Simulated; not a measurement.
Take the following structure.

Space group Pm-3m (No. 221). a = 3.080 Å, b = 3.080 Å, c = 3.080 Å, α = 90.00°, β = 90.00°, γ = 90.00°
```csv
atom,site,symmetry,x,y,z
Ti,1a,m-3m,0.0000,0.0000,0.0000
Si,1b,m-3m,0.5000,0.5000,0.5000
```

What crystal do these data define?

Formula: TiSi. The lattice is primitive cubic and the space group Pm-3m (No. 221). Its structure type: caesium chloride (CsCl, B2) type. One cell contains 1 Ti, 1 Si, 2 atoms in all. Around each Ti lie eight Si in a cubic arrangement at 2.67 Å. About every Si there are eight Ti in a cubic arrangement at 2.67 Å. Some metal-metal contacts may not be counted. The bonds build a three-dimensional framework.

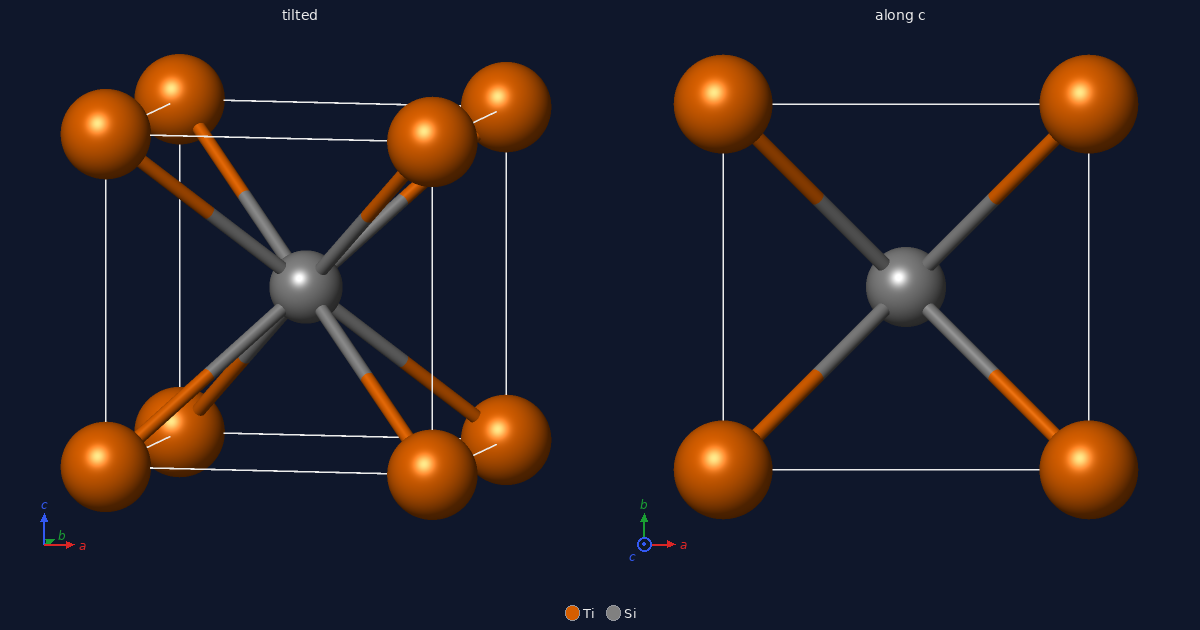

The crystal in a ball-and-stick representation, seen slightly off an axis and along the c axis. One conventional unit cell is framed, with atoms on its boundary repeated.

The structure comes from a measured structure from the Crystallography Open Database, with elements exchanged, so it need not be a known form of the compound. Atoms and cell were optimised with DFT PBEsol, scalar-relativistic, plane waves, PAW.

Cost: the PBEsol cell relaxation behind this (4 atoms in its input) took 45 s on one thread of Arm Neoverse N1, with a peak memory of 0.38 GiB. Launch command: `dft run input.yaml --threads 1 --pin off --max-ram 2560MiB --backend cpu --events-out ev --progress --plain --runs-dir out`. The host was shared, and the program was a development build.
